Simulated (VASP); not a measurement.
# As: 7 runs along one coordinate

System: As (R-3m, 2 atoms in the cell).
Method: Kohn-Sham DFT of a periodic cell, PBEsol, VASP PAW PBE potentials, recommended, no spin polarisation (VASP 6.6.1).

The 7 runs differ only in the geometry, by an even scaling of the cell at fixed fractional positions. The structure derives from an entry of the Crystallography Open Database.

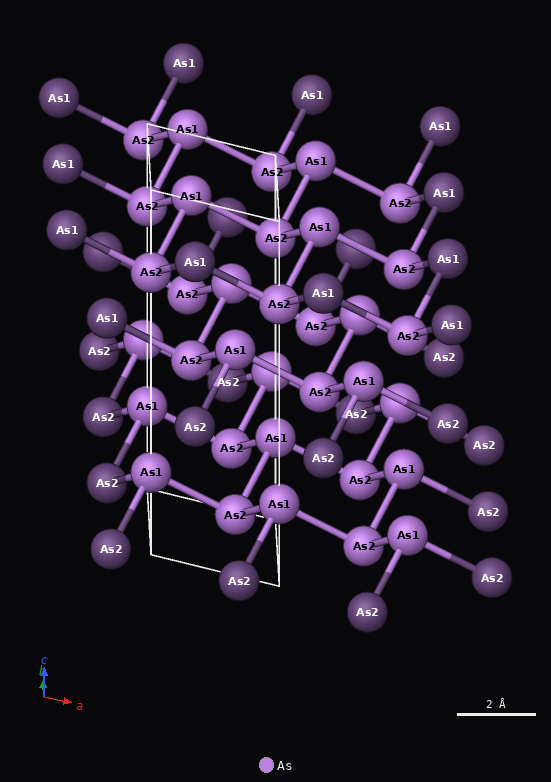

Figure 1. The structure of run 4 (ball-and-stick view of the cell 3 times as large as that of the calculation, set on its symmetry axes, repeated 2 × 2 × 1, seen at an oblique angle; neighbours outside the cell are drawn fainter; atoms are numbered from 1 in the order of the input).

**INCAR of run 4**
```
SYSTEM = As
  PREC = Accurate
  ENCUT = 520
  EDIFF = 1E-7
  ISMEAR = -1
  SIGMA = 0.05
  LREAL = .False.
  LASPH = .True.
  NELM = 60
  ALGO = Normal
  ISIF = 2
  LWAVE = .False.
  LCHARG = .False.
  GGA = PS
  NBANDS = 12
```

**KPOINTS of run 4**
```
Automatic mesh
0
Gamma
  9 9 9
  0 0 0
```

**POSCAR of run 4**
```
As
1.0
    1.8807968987      1.0858785957      3.5140619945
   -1.8807968987      1.0858785957      3.5140619945
    0.0000000000     -2.1717571915      3.5140619945
As
2
Direct
    0.2260000000      0.2260000000      0.2260000000
    0.7740000000      0.7740000000      0.7740000000
```

Command:
```bash
cat potpaw_PBE.64/As/POTCAR > POTCAR
mpirun -np 1 vasp_std > vasp.out
```

Run 6 differs from it as follows:
```diff
-    1.8807968987      1.0858785957      3.5140619945
-   -1.8807968987      1.0858785957      3.5140619945
-    0.0000000000     -2.1717571915      3.5140619945
+    1.9055470646      1.1001681106      3.5603049553
+   -1.9055470646      1.1001681106      3.5603049553
+    0.0000000000     -2.2003362214      3.5603049553
```

**Results, with one run withheld**

| run | volume per atom (Å³) | free energy per atom, from the lowest run given (meV) | pressure (GPa) |
| --- | --- | --- | --- |
| 1 | 20.239 | 27.12 | 6.33 |
| 2 | 20.669 | 12.94 | 4.25 |
| 3 | 21.100 | 4.08 | 2.38 |
| 4 | 21.530 | 0.00 | 0.69 |
| 5 | 21.961 | 0.24 | −0.84 |
| 6 | 22.392 | ? | ? |
| 7 | 22.822 | 12.00 | −3.45 |

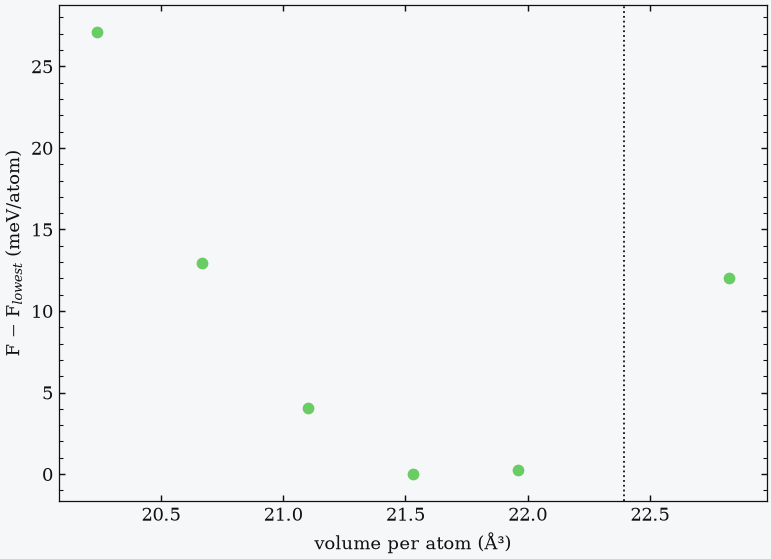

Figure 2. Free energy per atom of the runs given; the dotted line marks run 6.

Fit the runs given and predict run 6.

A cubic polynomial in V^(−2/3) (the Birch–Murnaghan form), fitted to the 6 runs given, misses them by at most 0.01 meV per atom. With x = V^(−2/3) − 0.12990 Å⁻², it reads F = 1.0775 + 2057 x + 7.1751e+05 x² + 7.2895e+05 x³ (meV per atom). At run 6 it gives 4.38 meV per atom, and the run itself gives 4.36. The slope of the fit gives a pressure −dF/dV of −2.21 GPa there, and the run prints −2.21 GPa. The fit has its minimum at 21.719 Å³ per atom, where V d²F/dV² gives 77.3 GPa. Cell shape and fractional positions are held, so this is the stiffness under even scaling; the relaxed bulk modulus wasn't computed.

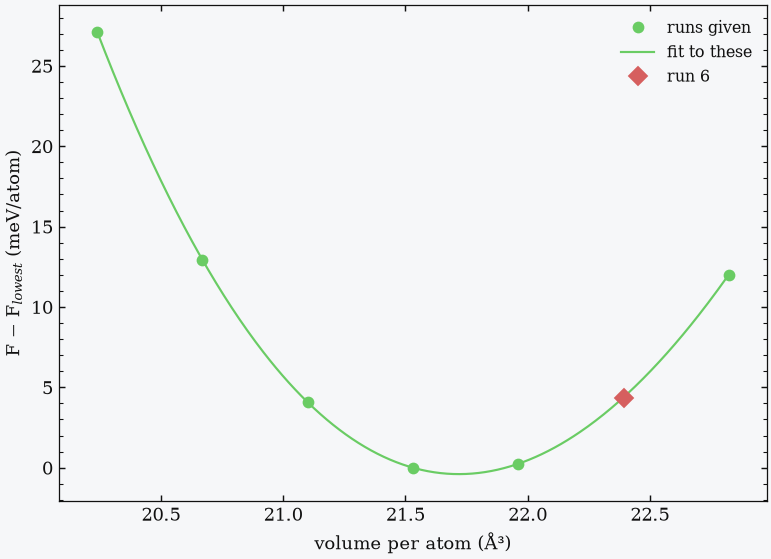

Figure 3. The fit and the withheld run.

**OSZICAR and lines of OUTCAR (run 6)**
```
N       E                     dE             d eps       ncg     rms          rms(c)
DAV:   1     0.280498834823E+02    0.28050E+02   -0.41648E+03  2040   0.694E+02
DAV:   2    -0.852602610452E+01   -0.36576E+02   -0.34793E+02  2796   0.108E+02
DAV:   3    -0.102184872502E+02   -0.16925E+01   -0.16848E+01  2588   0.241E+01
DAV:   4    -0.102276028274E+02   -0.91156E-02   -0.91150E-02  2292   0.197E+00
DAV:   5    -0.102276258411E+02   -0.23014E-04   -0.23013E-04  2536   0.111E-01    0.322E+00
DAV:   6    -0.102073871959E+02    0.20239E-01   -0.57620E-03  2300   0.416E-01    0.192E+00
DAV:   7    -0.101960582345E+02    0.11329E-01   -0.12714E-02  2328   0.633E-01    0.695E-02
DAV:   8    -0.101960738195E+02   -0.15585E-04   -0.47597E-04  2360   0.131E-01    0.242E-02
DAV:   9    -0.101960894472E+02   -0.15628E-04   -0.30507E-05  2476   0.335E-02    0.128E-02
DAV:  10    -0.101960890809E+02    0.36623E-06   -0.22447E-06  2408   0.830E-03    0.299E-03
DAV:  11    -0.101960890384E+02    0.42528E-07   -0.28140E-07  2320   0.348E-03
   1 F= -.10196089E+02 E0= -.10195349E+02  d E =-.148055E-02
[... from OUTCAR:]
  free energy    TOTEN  =       -10.19608904 eV
  energy without entropy =      -10.19460849  energy(sigma->0) =      -10.19534876
 E-fermi :   4.8478     XC(G=0):  -9.9391     alpha+bet : -9.8509
  free  energy   TOTEN  =       -10.1960890384 eV
  energy  without entropy=      -10.1946084911  energy(sigma->0) =      -10.19534876
```

Wall-clock times with 2 atoms in the input: PBEsol equation of state (6 runs), 12 to 16 s each; PBEsol single point, 13 s. They ran on one MPI rank of Intel Xeon 6975P-C (Granite Rapids). The times give a sense of scale, and aren't a controlled comparison. The hosts were shared with other jobs, which can slow a run.
